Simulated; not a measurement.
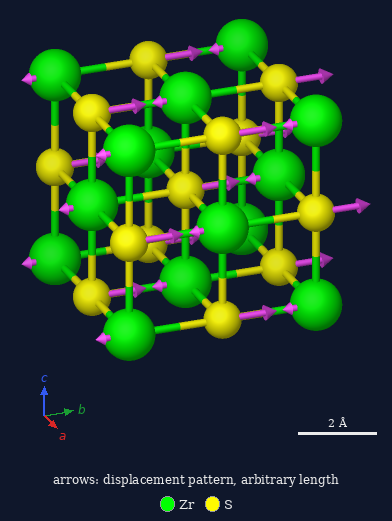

One vibrational mode of solid ZrS at the zone centre. Displacements are drawn as pink arrows; their common scale and sign are arbitrary. Style: ball-and-stick. Shown: the conventional cell (4 times the calculation's cell), from a free direction. Lengths and directions refer to the drawn axes.

These are results of DFT PBEsol, scalar-relativistic, plane waves, PAW, not measurements.

The input:
```yaml
crystal:
  lattice:
    - [0.0, 2.5845856151, 2.5845856151]
    - [2.5845856151, 0.0, 2.5845856151]
    - [2.5845856151, 2.5845856151, 0.0]
  atoms:
    - { symbol: Zr, position: [0.0, 0.0, 0.0] }
    - { symbol: S, position: [0.5, 0.5, 0.5] }
basis:
  ecutwfc: 420
kpoints:
  mp_grid: { grid: [14, 14, 14] }
hamiltonian:
  xc: pbesol
scf:
  occupations: { method: fermi_dirac, width: 0.15 }
output:
  eigenvalues: true
phonons:
  method: dfpt
  eigenvectors: true
```

Launched with:
```bash
dft run input.yaml --threads 1 --pin off --max-ram 3072MiB --backend cpu --events-out ev --progress --plain --runs-dir out
```

The frequencies depend somewhat on the k-mesh and the smearing.

Q: Give the symmetry, activity and frequency of this mode.

A: This is the T₁u mode (triply degenerate; one member of the set is drawn) at 261 cm⁻¹, the only optical level, infrared-active by symmetry. The S sublattice moves against the Zr sublattice, along b; it stretches short S–Zr bonds (2.58 Å); the kinetic energy is shared as S 74 %, Zr 26 %. In this calculation the crystal has no gap, so free carriers would screen its infrared response.

Cost: a run of the PBEsol phonon calculation behind this took 18 s of wall time on one thread of Intel Xeon 6975P-C (Granite Rapids), with a peak memory of 0.7 GiB. The host was shared, so the time is rough. The program was a development build.
